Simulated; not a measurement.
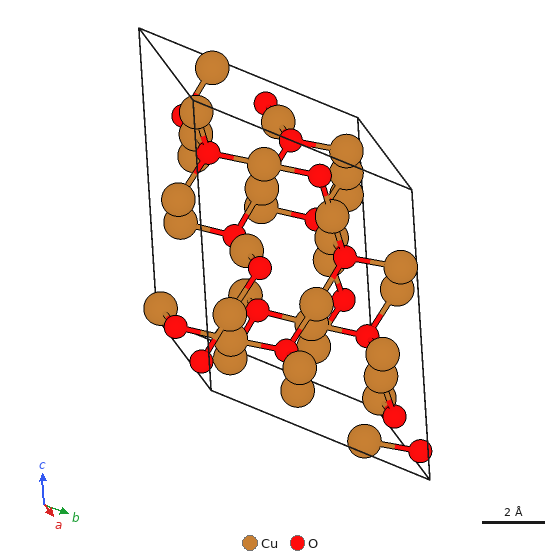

Drawn in the ball-and-stick manner and seen from a general direction. One supercell is framed, with atoms on its boundary repeated. The host is Cu2O, in a cell of 42 sites, and the cell carries a charge of -1.

What defect is present?

Answer. A copper vacancy. Around the empty site lie two O at about 1.7 Å.

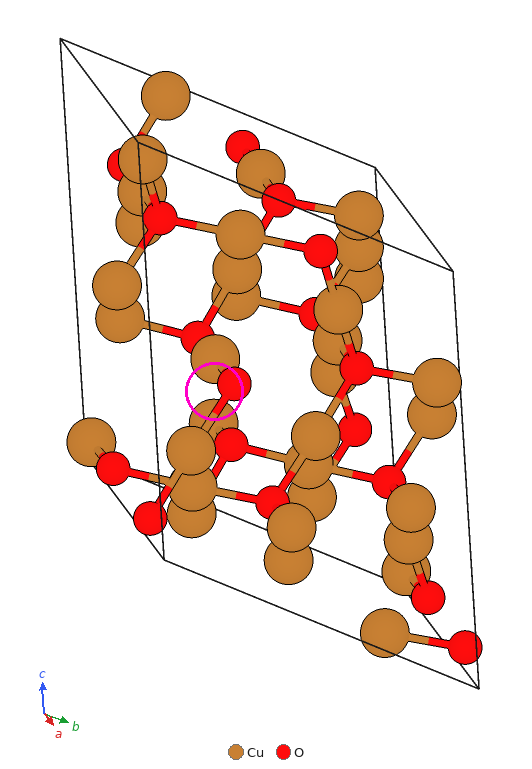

The same cell with a ring at the defect's site.

The atoms were relaxed in the host's cell with the program, DFT r2SCAN, scalar-relativistic, plane waves, PAW.

Time and hardware: the r2SCAN relaxation behind this took 4.8 min (wall time) on 8 threads of Intel Xeon 6975P-C (Granite Rapids). Shared machine; development build.
